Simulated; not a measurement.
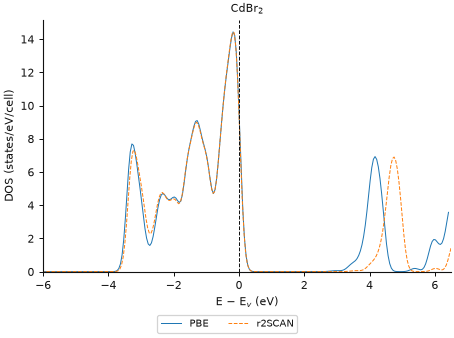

Total densities of states of CdBr$_{2}$, space group R-3m, 6 atoms in the cell, hydrostatic strain +2.0%, by two methods on the same cell. The curves are built from the levels of the k mesh with Gaussians 0.3 eV wide, which also blur the band edges. Each is counted from its own valence-band top.

Q: What changes from one method to the other?

A: PBE gives a gap of 2.84 eV and r2SCAN gives a gap of 3.46 eV.

Settings. PBE: DFT, PBE, plane waves, PAW, no spin polarisation, 8×8×8 k mesh, 420 eV cutoff, Fermi-Dirac smearing of 0.02 eV. r2SCAN: DFT, r2SCAN, plane waves, PAW, no spin polarisation, 8×8×8 k mesh, 500 eV cutoff.

Of two timed runs behind this (inputs of 6 atoms), the shorter took 7.9 s of wall time and the longer 21 s, on 4 threads of Arm Neoverse V1. The hosts were shared, so the times are rough. The program was a development build.
